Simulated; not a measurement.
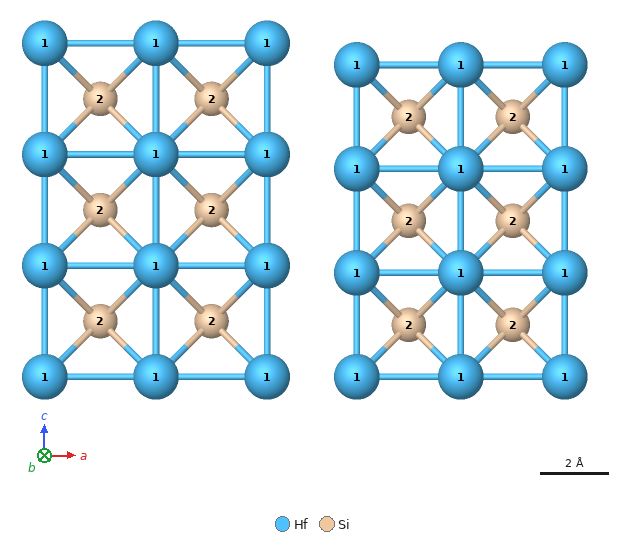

Two geometries of solid HfSi (a generated structure, set up in Pm-3m) (coarse preliminary run), drawn at one scale. One is the start of a relaxation, the other its converged end. Style: ball-and-stick. Shown: the cell of the calculation, repeated 2 × 1 × 3 with one cell outlined, along the b axis.

Computed with DFT PBE, scalar-relativistic, plane waves, PAW. Settings: plane-wave cutoff 420 eV; k-point mesh 6 × 6 × 6; occupations gaussian; smearing width 0.1 eV; no spin polarisation; cell and atoms relaxed; force threshold 0.05 eV/Å; at most 60 steps.

Q: Which of the two is the end point?

A: The left one is the relaxed one. Case: Ir → Si on all its sites, cell and atoms relaxed. No atom moves by more than 0.005 Å relative to the cell. The volume changes by +22.2 %, with a = b = c 3.069 → 3.282 Å (+6.9 %). Near-neighbour distances that change, for instance: Hf1–Hf1 3.069 → 3.282 Å, Hf1–Si2 2.658 → 2.842 Å. The space group stays Pm-3m (No. 221). Over 3 accepted moves (4 points after the start) the energy falls by 333 meV per atom. All forces vanish by symmetry, so only the cell relaxes. The pressure goes from 38.97 to 0.25 GPa. At 1 point the geometry stayed and the basis and grid were re-selected for the new cell (energy shift of 1.7 meV per atom at most each time). The run took roughly 6 core-seconds on a shared host.
